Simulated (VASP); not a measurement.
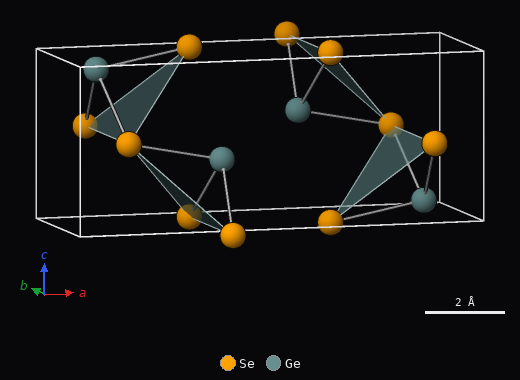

**Figure 1.** The starting structure (polyhedral view of the cell of the calculation, seen slightly off an axis; polyhedra are completed across the faces of the cell).

# Geometry relaxation of GeSe (part 1 of 3)

GeSe (Pnma, 8 atoms in the cell), computed with Kohn-Sham DFT of a periodic cell, BLYP with D4, VASP PAW PBE potentials, recommended (VASP 6.6.1).

The structure derives from an entry of the Crystallography Open Database. The run did not end well.

OSZICAR
```
N       E                     dE             d eps       ncg     rms          rms(c)
DAV:   1     0.100407276255E+04    0.10041E+04   -0.39556E+04  3912   0.389E+03
DAV:   2     0.175606938864E+03   -0.82847E+03   -0.79645E+03  3072   0.111E+03
DAV:   3    -0.112592224426E+02   -0.18687E+03   -0.17817E+03  3456   0.252E+02
DAV:   4    -0.284599353939E+02   -0.17201E+02   -0.16719E+02  3736   0.816E+01
DAV:   5    -0.289992754698E+02   -0.53934E+00   -0.53743E+00  3584   0.152E+01    0.675E+00
RMM:   6    -0.285263977333E+02    0.47288E+00   -0.95529E-01  3657   0.412E+00    0.406E+00
RMM:   7    -0.285410637230E+02   -0.14666E-01   -0.69430E-01  3993   0.283E+00    0.138E+00
RMM:   8    -0.285326096132E+02    0.84541E-02   -0.96355E-02  3684   0.172E+00    0.197E-01
RMM:   9    -0.285320676628E+02    0.54195E-03   -0.27298E-02  3761   0.811E-01    0.110E-01
RMM:  10    -0.285320644993E+02    0.31635E-05   -0.43224E-03  4405   0.337E-01    0.440E-02
RMM:  11    -0.285321591748E+02   -0.94676E-04   -0.79625E-04  4014   0.108E-01    0.156E-02
RMM:  12    -0.285321730820E+02   -0.13907E-04   -0.15410E-04  3904   0.569E-02    0.129E-02
RMM:  13    -0.285321709756E+02    0.21064E-05   -0.46433E-05  3496   0.264E-02    0.332E-03
RMM:  14    -0.285321725106E+02   -0.15350E-05   -0.11743E-05  3034   0.131E-02    0.245E-03
RMM:  15    -0.285321724763E+02    0.34292E-07   -0.12384E-06  2071   0.649E-03
   1 F= -.34911156E+02 E0= -.34911147E+02  d E =-.349112E+02
       N       E                     dE             d eps       ncg     rms          rms(c)
DAV:   1    -0.314902121571E+02   -0.29580E+01   -0.48682E+01  4056   0.839E+01    0.950E+00
RMM:   2    -0.295563308073E+02    0.19339E+01   -0.33663E+00  3709   0.172E+01    0.486E+00
RMM:   3    -0.289651872621E+02    0.59114E+00   -0.22237E+00  3609   0.125E+01    0.750E-01
RMM:   4    -0.289522113763E+02    0.12976E-01   -0.35722E-01  3836   0.421E+00    0.521E-01
RMM:   5    -0.289602380501E+02   -0.80267E-02   -0.11907E-01  4281   0.190E+00    0.414E-01
RMM:   6    -0.289620522425E+02   -0.18142E-02   -0.12186E-02  4229   0.564E-01    0.150E-01
RMM:   7    -0.289618791012E+02    0.17314E-03   -0.22674E-03  3894   0.298E-01    0.725E-02
RMM:   8    -0.289618876901E+02   -0.85889E-05   -0.79314E-04  3722   0.200E-01    0.339E-02
RMM:   9    -0.289619076038E+02   -0.19914E-04   -0.18010E-04  4496   0.732E-02    0.384E-02
RMM:  10    -0.289618994785E+02    0.81253E-05   -0.45261E-05  3575   0.597E-02    0.787E-03
RMM:  11    -0.289618997650E+02   -0.28642E-06   -0.77271E-06  3318   0.201E-02
   2 F= -.35030892E+02 E0= -.35030882E+02  d E =-.119736E+00
       N       E                     dE             d eps       ncg     rms          rms(c)
DAV:   1    -0.291182274647E+02   -0.15633E+00   -0.20124E+00  3904   0.155E+01    0.201E+00
RMM:   2    -0.290323917242E+02    0.85836E-01   -0.14866E-01  3707   0.354E+00    0.101E+00
RMM:   3    -0.290068025725E+02    0.25589E-01   -0.87488E-02  3564   0.240E+00    0.173E-01
RMM:   4    -0.290061459941E+02    0.65658E-03   -0.14051E-02  3856   0.851E-01    0.118E-01
RMM:   5    -0.290064662096E+02   -0.32022E-03   -0.47133E-03  4323   0.385E-01    0.834E-02
RMM:   6    -0.290065363537E+02   -0.70144E-04   -0.46660E-04  4169   0.117E-01    0.234E-02
RMM:   7    -0.290065345626E+02    0.17911E-05   -0.91389E-05  4055   0.569E-02    0.976E-03
RMM:   8    -0.290065358134E+02   -0.12507E-05   -0.25518E-05  3712   0.356E-02    0.725E-03
RMM:   9    -0.290065358620E+02   -0.48674E-07   -0.47347E-06  2490   0.138E-02
   3 F= -.35039960E+02 E0= -.35039950E+02  d E =-.128805E+00
       N       E                     dE             d eps       ncg     rms          rms(c)
DAV:   1    -0.294938127571E+02   -0.48728E+00   -0.80858E+00  4056   0.313E+01    0.397E+00
RMM:   2    -0.291556465585E+02    0.33817E+00   -0.58601E-01  3708   0.704E+00    0.201E+00
RMM:   3    -0.290549082991E+02    0.10074E+00   -0.35285E-01  3567   0.486E+00    0.335E-01
RMM:   4    -0.290523708096E+02    0.25375E-02   -0.57386E-02  3886   0.169E+00    0.227E-01
RMM:   5    -0.290536460220E+02   -0.12752E-02   -0.18576E-02  4342   0.754E-01    0.169E-01
RMM:   6    -0.290539269340E+02   -0.28091E-03   -0.18094E-03  4304   0.217E-01    0.444E-02
RMM:   7    -0.290539031408E+02    0.23793E-04   -0.31571E-04  3935   0.104E-01    0.210E-02
RMM:   8    -0.290539074547E+02   -0.43139E-05   -0.10473E-04  3775   0.700E-02    0.136E-02
RMM:   9    -0.290539085761E+02   -0.11214E-05   -0.17786E-05  3578   0.243E-02    0.832E-03
RMM:  10    -0.290539081383E+02    0.43773E-06   -0.50223E-06  2515   0.187E-02
   4 F= -.35068401E+02 E0= -.35068391E+02  d E =-.157246E+00
       N       E                     dE             d eps       ncg     rms          rms(c)
DAV:   1    -0.307078465208E+02   -0.16539E+01   -0.32583E+01  3944   0.639E+01    0.777E+00
RMM:   2    -0.293935193714E+02    0.13143E+01   -0.22950E+00  3708   0.139E+01    0.393E+00
RMM:   3    -0.290033063777E+02    0.39021E+00   -0.14375E+00  3560   0.990E+00    0.639E-01
RMM:   4    -0.289943894328E+02    0.89169E-02   -0.24433E-01  3979   0.335E+00    0.434E-01
RMM:   5    -0.289993003416E+02   -0.49109E-02   -0.71597E-02  4381   0.144E+00    0.343E-01
RMM:   6    -0.290003184760E+02   -0.10181E-02   -0.62602E-03  4267   0.404E-01    0.912E-02
RMM:   7    -0.290001343641E+02    0.18411E-03   -0.12172E-03  4062   0.177E-01    0.433E-02
RMM:   8    -0.290001469795E+02   -0.12615E-04   -0.38751E-04  3788   0.129E-01    0.236E-02
RMM:   9    -0.290001519511E+02   -0.49716E-05   -0.57623E-05  4231   0.400E-02    0.172E-02
RMM:  10    -0.290001500796E+02    0.18716E-05   -0.17283E-05  3437   0.352E-02    0.327E-03
RMM:  11    -0.290001501203E+02   -0.40778E-07   -0.17283E-06  1980   0.866E-03
   5 F= -.34991188E+02 E0= -.34991176E+02  d E =-.800321E-01
       N       E                     dE             d eps       ncg     rms          rms(c)
DAV:   1    -0.302359044531E+02   -0.12358E+01   -0.19912E+01  3672   0.434E+01    0.660E+00
RMM:   2    -0.293233764048E+02    0.91253E+00   -0.16126E+00  3645   0.113E+01    0.325E+00
RMM:   3    -0.290614366237E+02    0.26194E+00   -0.80290E-01  3529   0.683E+00    0.683E-01
RMM:   4    -0.290539973866E+02    0.74392E-02   -0.13321E-01  3925   0.265E+00    0.424E-01
RMM:   5    -0.290570505202E+02   -0.30531E-02   -0.42719E-02  4275   0.120E+00    0.211E-01
RMM:   6    -0.290574504508E+02   -0.39993E-03   -0.44360E-03  4074   0.405E-01    0.692E-02
RMM:   7    -0.290575179193E+02   -0.67468E-04   -0.10052E-03  4126   0.192E-01    0.236E-02
RMM:   8    -0.290575277053E+02   -0.97860E-05   -0.22376E-04  3704   0.112E-01    0.245E-02
   6 F= -.35077999E+02 E0= -.35077988E+02  d E =-.208264E-04
```

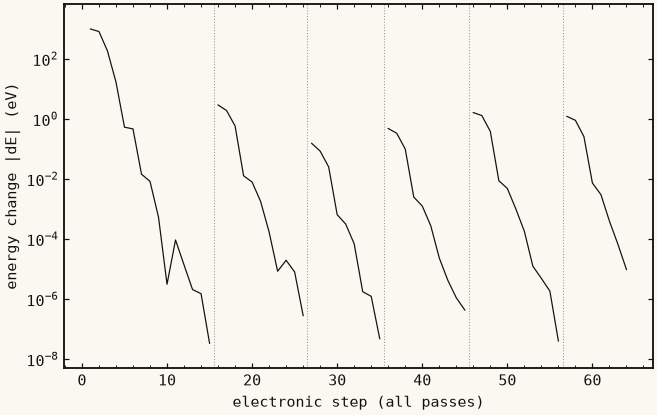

**Figure 2.** Convergence of the self-consistent field: energy change |dE| against the electronic step. Each stretch between dotted lines is the SCF of one geometry step of a relaxation. The 6 ionic steps take 8 to 15 electronic steps each.

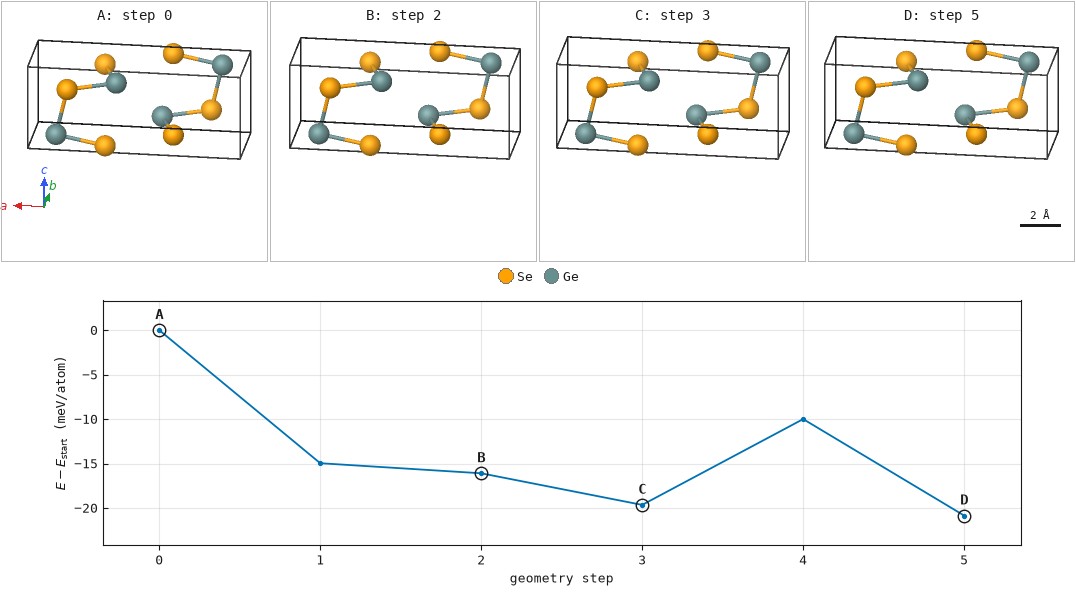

**Figure 3.** Frames of the relaxation (ball-and-stick view of the cell of the calculation, seen at an oblique angle) above the curves, on which the letters mark them (steps are counted from 0).

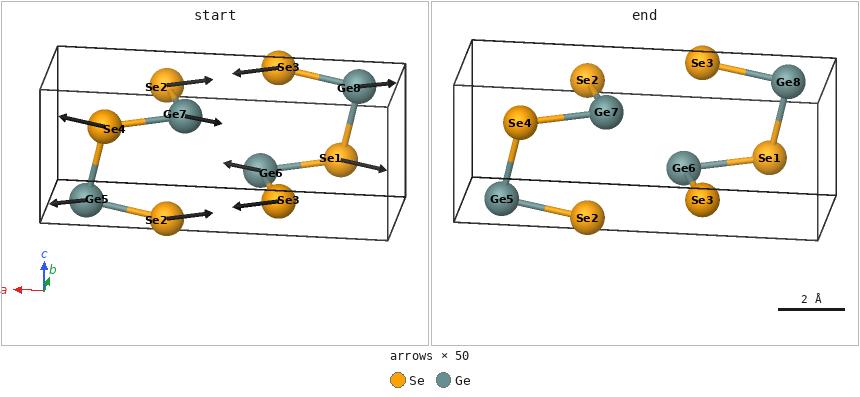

**Figure 4.** Before (left) and after (right) the relaxation, at one scale (ball-and-stick view of the cell of the calculation, seen at an oblique angle). The black arrows give the displacements (without the part carried along by the change of the cell), magnified 50 times. The run was cut off at its time limit before the relaxation converged, so the last structure is only a point on the way. After 5 geometry steps the energy has fallen by 20.9 meV per atom. Largest force component: 0.32 eV/Å at the start, 0.24 eV/Å at the end. The largest moves relative to the cell, 0.029 Å, are those of Se1, Se2, Se3 and Se4. By element the largest moves are Se 0.029 Å, Ge 0.024 Å. The drawn cell changes as follows: a 10.790 → 11.292 Å (+4.6 %), b 3.820 → 3.963 Å (+3.7 %), c 4.380 → 4.503 Å (+2.8 %); the volume changes by +11.6 %. Among the contacts that change: Se1–Ge6 2.538 → 2.704 Å, Se1–Ge8 2.582 → 2.674 Å. The space group stays Pnma (No. 62). (Atoms are counted from 1 in the order of the input.)

Parts of OUTCAR
```
PREC = Accurate
   ENCUT = 600
   EDIFF = 1E-6
   ISMEAR = -1
   LREAL = False
   LASPH = True
   NELM = 80
   ISIF = 3
   GGA = B5
   IVDW = 13
   VDW_S6 = 1.0
   VDW_S8 = 2.34076671
   VDW_A1 = 0.44488865
   VDW_A2 = 4.0933009
   IBRION = 2
   NSW = 60
   EDIFFG = -0.02

 ion  position               nearest neighbor table
   1  0.148  0.250  0.503-   6 2.54   8 2.58   8 2.58
   2  0.648  0.250  0.997-   5 2.54   7 2.58   7 2.58
   3  0.352  0.750  0.003-   8 2.54   6 2.58   6 2.58
   4  0.852  0.750  0.497-   7 2.54   5 2.58   5 2.58
   5  0.879  0.250  0.106-   2 2.54   4 2.58   4 2.58
   6  0.379  0.250  0.394-   1 2.54   3 2.58   3 2.58
   7  0.621  0.750  0.606-   4 2.54   2 2.58   2 2.58
   8  0.121  0.750  0.894-   3 2.54   1 2.58   1 2.58

  LATTYP: Found a simple orthorhombic cell.
 ALAT       =     3.8200000000
 B/A-ratio  =     1.1465968586
 C/A-ratio  =     2.8246073298

  Lattice vectors:

 A1 = (   0.0000000000,   3.8200000000,   0.0000000000)
 A2 = (   0.0000000000,   0.0000000000,   4.3800000000)
 A3 = (  10.7900000000,   0.0000000000,   0.0000000000)

Analysis of symmetry for initial positions (statically):
=====================================================================
 Subroutine PRICEL returns:
 Original cell was already a primitive cell.

 Routine SETGRP: Setting up the symmetry group for a
 simple orthorhombic supercell.

 Subroutine GETGRP returns: Found  8 space group operations
 (whereof  2 operations were pure point group operations)
 out of a pool of  8 trial point group operations.

The static configuration has the point symmetry S_2 .
 The point group associated with its full space group is D_2h.

Analysis of symmetry for dynamics (positions and initial velocities):
=====================================================================
 Subroutine PRICEL returns:
 Original cell was already a primitive cell.

 Routine SETGRP: Setting up the symmetry group for a
 simple orthorhombic supercell.

 Subroutine GETGRP returns: Found  8 space group operations
 (whereof  2 operations were pure point group operations)
 out of a pool of  8 trial point group operations.

The dynamic configuration has the point symmetry S_2 .
 The point group associated with its full space group is D_2h.

 Subroutine INISYM returns: Found  8 space group operations
 (whereof  2 operations are pure point group operations),
 and found     1 'primitive' translations

----------------------------------------------------------------------------------------

                                     Primitive cell

  volume of cell :     180.5340

  direct lattice vectors                    reciprocal lattice vectors
    10.790000000  0.000000000  0.000000000     0.092678406  0.000000000  0.000000000
     0.000000000  3.820000000  0.000000000     0.000000000  0.261780105  0.000000000
     0.000000000  0.000000000  4.380000000     0.000000000  0.000000000  0.228310502

  length of vectors
    10.790000000  3.820000000  4.380000000     0.092678406  0.261780105  0.228310502

  position of ions in fractional coordinates (direct lattice)
     0.148000000  0.250000000  0.503000000
     0.648000000  0.250000000  0.997000000
     0.352000000  0.750000000  0.003000000
     0.852000000  0.750000000  0.497000000
     0.879000000  0.250000000  0.106000000
     0.379000000  0.250000000  0.394000000
     0.621000000  0.750000000  0.606000000
     0.121000000  0.750000000  0.894000000

  ion indices of the primitive-cell ions
   primitive index   ion index
                 1           1
                 2           2
                 3           3
                 4           4
                 5           5
                 6           6
                 7           7
                 8           8

----------------------------------------------------------------------------------------

 KPOINTS: Automatic mesh

Automatic generation of k-mesh.
 Grid dimensions read from file:
 generate k-points for:    3    7    6

 Generating k-lattice:

  Cartesian coordinates                     Fractional coordinates (reciprocal lattice)
     0.030892802  0.000000000  0.000000000     0.333333333  0.000000000  0.000000000
     0.000000000  0.037397158  0.000000000     0.000000000  0.142857143  0.000000000
     0.000000000  0.000000000  0.038051750     0.000000000  0.000000000  0.166666667

  Length of vectors
     0.030892802  0.037397158  0.038051750

  Shift w.r.t. Gamma in fractional coordinates (k-lattice)
     0.000000000  0.000000000  0.000000000

 Subroutine IBZKPT returns following result:
 ===========================================

 Found     32 irreducible k-points:

 Following reciprocal coordinates:
            Coordinates               Weight
  0.000000  0.000000  0.000000      1.000000
  0.333333  0.000000  0.000000      2.000000
  0.000000  0.142857  0.000000      2.000000
  0.333333  0.142857  0.000000      4.000000
  0.000000  0.285714  0.000000      2.000000
  0.333333  0.285714  0.000000      4.000000
  0.000000  0.428571  0.000000      2.000000
  0.333333  0.428571  0.000000      4.000000
  0.000000  0.000000  0.166667      2.000000
  0.333333  0.000000  0.166667      4.000000
  0.000000  0.142857  0.166667      4.000000
  0.333333  0.142857  0.166667      8.000000
  0.000000  0.285714  0.166667      4.000000
  0.333333  0.285714  0.166667      8.000000
  0.000000  0.428571  0.166667      4.000000
  0.333333  0.428571  0.166667      8.000000
  0.000000  0.000000  0.333333      2.000000
  0.333333  0.000000  0.333333      4.000000
  0.000000  0.142857  0.333333      4.000000
  0.333333  0.142857  0.333333      8.000000
  0.000000  0.285714  0.333333      4.000000
  0.333333  0.285714  0.333333      8.000000
  0.000000  0.428571  0.333333      4.000000
  0.333333  0.428571  0.333333      8.000000
 [... further k-points ...]
```

Launch command: `mpirun -np 1 vasp_std > vasp.out`.
